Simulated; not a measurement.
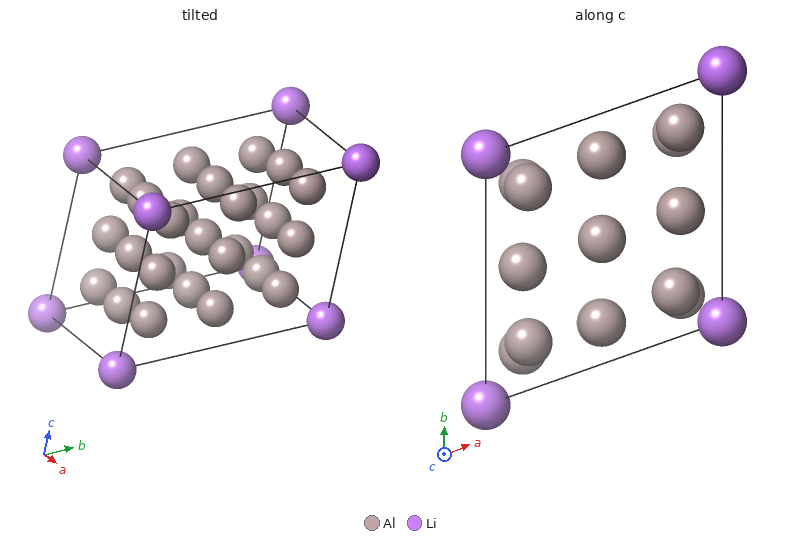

A spheres-only rendering, viewed slightly off an axis and along the c axis. Lines trace the edges of the simulation cell.

The formula is LiAl₂₇. All rotations and mirrors are lost; the group is P1. It has 28 atoms to the cell (1 Li, 27 Al).

Starting structure: a structure listed in the Materials Project, repeated into a supercell with a point defect put in. Later steps of the study changed the cell or its atoms. An electronic-structure calculation with the program was run on it.

A run of the PBE path search behind this took 3.5 min (wall time) on 4 threads of Intel Xeon 6975P-C (Granite Rapids). Shared host; development build.
